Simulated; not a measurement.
# A series of single points on TaN

System: TaN (2 atoms in the cell).
Method: DFT r2SCAN, scalar-relativistic, plane waves, PAW, no spin polarisation.

The 7 runs differ only in the geometry, by a strain of the cell at fixed fractional positions. Against run 4, the strain is εxx = −0.01 η, εxy = η and εyy = −0.01 η. The structure derives from an entry of the Crystallography Open Database.

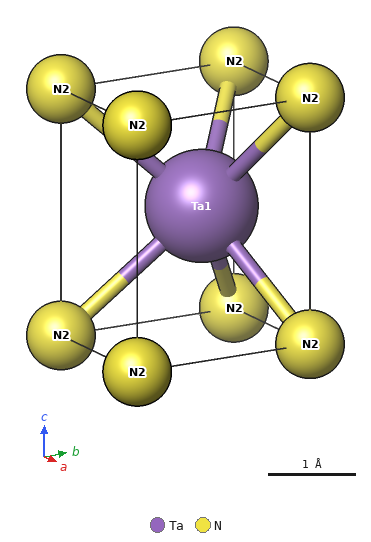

Figure 1. The structure of run 4 (ball-and-stick view of the cell of the calculation, seen slightly off an axis; atoms are numbered from 1 in the order of the input). An atom can appear more than once, as a periodic image.

**Input of run 4**
```yaml
crystal:
  lattice:
    - [2.9379988584, 0.0220349914, 0.0]
    - [-1.4499165669, 2.533364152, 0.0]
    - [0.0, 0.0, 2.883]
  atoms:
    - { symbol: Ta, position: [0.3333333333, 0.6666666667, 0.5] }
    - { symbol: "N", position: [0.0, 0.0, 0.0] }
basis:
  ecutwfc: 500
kpoints:
  mp_grid: { grid: [18, 18, 16] }
hamiltonian:
  xc: r2scan
scf:
  occupations: { method: gaussian, width: 0.15 }
output:
  forces: true
  stress: true
  eigenvalues: true
```

Command:
```bash
dft run input.yaml --threads 1 --pin off --max-ram 2560MiB --backend cpu --events-out ev --progress --plain --runs-dir out
```

Lattice vectors (Å) and fractional positions of run 4:
```
   2.937999    0.022035    0.000000
  -1.449917    2.533364    0.000000
   0.000000    0.000000    2.883000
Ta  0.333333  0.666667  0.500000
N   0.000000  0.000000  0.000000
```

Run 6 differs from it as follows:
```diff
-    - [2.9379988584, 0.0220349914, 0.0]
-    - [-1.4499165669, 2.533364152, 0.0]
+    - [2.9379988584, 0.0550874786, 0.0]
+    - [-1.4212922733, 2.5168379084, 0.0]
```

**Results, with one run withheld**

| run | strain parameter η (%) | free energy per atom, from the lowest run given (meV) | pressure (GPa) |
| --- | --- | --- | --- |
| 1 | −3.7502 | 28.82 | 0.78 |
| 2 | −2.2501 | 6.69 | 0.01 |
| 3 | −0.3750 | 0.00 | −0.22 |
| 4 | 0.0000 | 1.32 | −0.18 |
| 5 | 0.3750 | 3.54 | −0.10 |
| 6 | 1.1251 | ? | ? |
| 7 | 1.8751 | 21.82 | 0.54 |

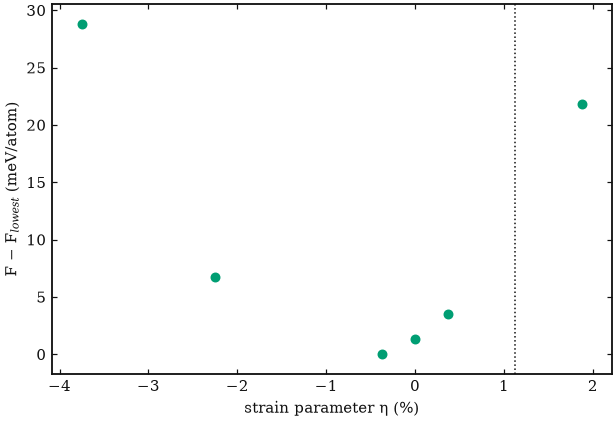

Figure 2. Free energy per atom of the runs given; the dotted line marks run 6.

What should run 6 give?

A cubic polynomial in the coordinate, fitted to the 6 runs given, misses them by at most 0.07 meV per atom. With x = η + 0.6875, it reads F = −0.53411 + 0.46004 x + 3.2484 x² − 0.0099435 x³ (meV per atom). At run 6 it gives 10.91 meV per atom, and the run itself gives 10.78. The fit has its minimum at η = −0.7583 %.

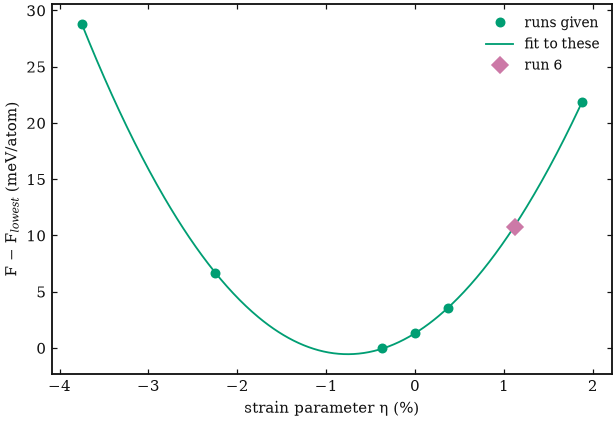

Figure 3. The fit and the withheld run.

**Output, shortened to warnings, some set-up lines, iterations and results (run 6)**
```
Basis set: ecut = 500 eV, 561 PW (Γ), exchange–correlation on 96×96×96 points (64 copies of the dense FFT grid, shifted against one another)
Symmetry: 2 space group operations
k-points: 1476 of 5184 (time reversal used)
Initial density: superposition of atomic densities (neutral atoms: chi_scale 0, normalization atom), corrected by the library's trained network
[...]
SCF iter   1: F=—  HF=-10331.679189 eV  |F-HF|=—  |Δ(HF+E_count)|=         —  Δρ=1.11e-2  dr2=9.25e-3  dr2_τ=1.21e-1  ethr=1.77e-3  ⟨swp⟩=5.7  Hψ=101458  notcnv=0
SCF iter   2: F=—  HF=-10331.778330 eV  |F-HF|=—  |Δ(HF+E_count)|=   9.91e-2  Δρ=8.59e-3  dr2=8.59e-3  dr2_τ=6.17e-4  ethr=5.14e-5  ⟨swp⟩=2.1  Hψ=45867  notcnv=0
SCF iter   3: F=—  HF=-10331.782285 eV  |F-HF|=—  |Δ(HF+E_count)|=   3.96e-3  Δρ=4.60e-3  dr2=3.45e-3  dr2_τ=5.06e-4  ethr=4.77e-5  ⟨swp⟩=2.0  Hψ=26488  notcnv=0
SCF iter   4: F=—  HF=-10331.782119 eV  |F-HF|=—  |Δ(HF+E_count)|=   1.66e-4  Δρ=2.66e-3  dr2=1.53e-3  dr2_τ=9.96e-5  ethr=1.92e-5  ⟨swp⟩=1.9  Hψ=24004  notcnv=0
SCF iter   5: F=—  HF=-10331.781902 eV  |F-HF|=—  |Δ(HF+E_count)|=   2.17e-4  Δρ=4.84e-4  dr2=4.84e-5  dr2_τ=3.36e-6  ethr=8.51e-6  ⟨swp⟩=2.1  Hψ=23539  notcnv=0
SCF iter   6: F=—  HF=-10331.781899 eV  |F-HF|=—  |Δ(HF+E_count)|=   2.69e-6  Δρ=3.15e-5  dr2=1.71e-7  dr2_τ=2.74e-8  ethr=2.69e-7  ⟨swp⟩=2.0  Hψ=26149  notcnv=0
SCF iter   7: F=-10331.781899 eV  HF=-10331.781899 eV  |F-HF|=5.40e-10  |Δ(HF+E_count)|=   5.50e-8  Δρ=1.09e-5  dr2=1.76e-8  dr2_τ=1.36e-9  ethr=5.56e-10  ⟨swp⟩=6.1  Hψ=93254 …
SCF 1 converged in 7 iterations: F = -10331.781899 eV  dr2 = 1.76e-8
SCF converged after 7 iterations
Free energy (F): -10331.781899 eV
Harris-Foulkes:  -10331.781899 eV  (|F-HF|=5.40e-10)
Internal energy: -10331.781466 eV  (E = F + TS)
E sigma→0 (E₀):  -10331.781683 eV
Entropy (-TS):   -0.000433 eV (-0.217 meV/atom)
Fermi energy:    20.186077 eV
--- Per-component energies (eV) ---
  E_band       = -68.113407
  E_kinetic    = 501.410149
  E_local      = -603.910864  (includes V_loc(G=0)·N_el)
  E_nonlocal   = 59.457993
  E_hartree    = 204.134782
  E_xc         = -265.846288
  E_vxc        = -308.557415  (∫ρ·V_xc dr)
  E_paw        = -8552.177530  (= ΣΔE_a)
  E_vpaw       = -140.612717  (= ΣTr[D̂ρ^β])
  E_aug_tail   = 0.000082  (compensation charges beyond the density's cutoff)
  E_vtau       = 15.828970  (kinetic-family band-sum trace: ∫τ·v_τ [+ j·A + Jᵃ·Aᵃ] dr)
  E_ewald      = -1674.063945
  E_core_change = -0.785845  (= ΣΔE_core)
  E_smearing   = -0.000433  (= −TS)
  E_closure    = 0.000000  (closes the sum)
  Σ components = -10331.781899   (vs F -10331.781899, Δ=0.00e0)
--- Forces (eV/Å), atoms counted from 1 ---
  atom   1  Ta     0.05023687    -0.00933012     0.00000000
  atom   2  N     -0.05024292     0.00932652     0.00000000
  max |Σ_I F_I| component: 6.05e-6 eV/Å
--- Stress (GPa, compression-positive) ---
       -0.155004      -9.034353       0.000000
       -9.034352       0.208045       0.000000
        0.000000       0.000000       0.414672
  P = ⅓ Tr σ = 0.1559 GPa (1.559 kbar)
```

Notes: Spin–orbit coupling is left out, which matters for Ta.

Time and hardware: 7 timed runs behind this (r2SCAN single point; inputs of 2 atoms) took 34 to 36 s of wall time each (median 35 s), on one thread of Intel Xeon 6975P-C (Granite Rapids). The hosts were shared with other jobs. The program was a development build.
